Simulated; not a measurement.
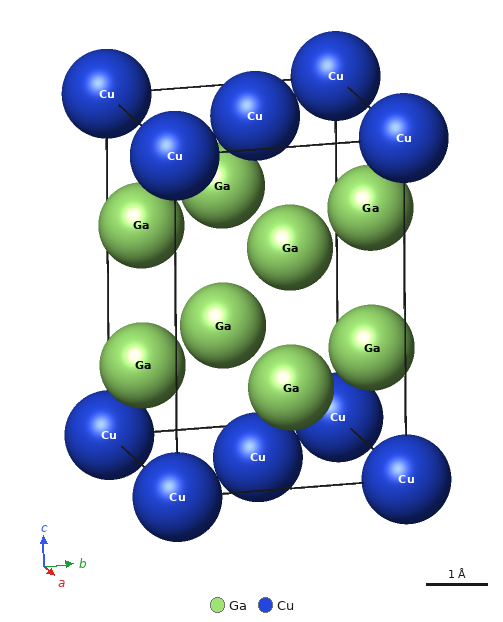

Crystal structure, spheres-only style, seen slightly off an axis. One conventional unit cell is framed, with atoms on its boundary repeated.

Lattice parameters: a = 4.043 Å, b = 3.962 Å, c = 5.840 Å, α = 90.00°, β = 91.61°, γ = 90.00°.

> What composition does the cell have?

Ga2Cu. The cell holds 4 Ga, 2 Cu, counting shared atoms by their share.

> What lattice type does the structure have?

Base-centred monoclinic.

> Identify the space group.

C2/m (No. 12), with Ga on 4i and Cu on 2a.

The initial geometry was a structure as deposited in the Crystallography Open Database. The cell was then strained or its atoms displaced on purpose. The program was used for an electronic-structure calculation on it.

At this level of theory the run's own cell isn't at rest (force components up to 1.0 eV/Å), so its distances can differ from those at equilibrium, the more so the softer the solid.

Cost: the run behind this (3 atoms in its input) took 2.3 min of wall time on one thread of Arm Neoverse V1, with a peak memory of 1.6 GiB. The host was shared, and the program was a development build.
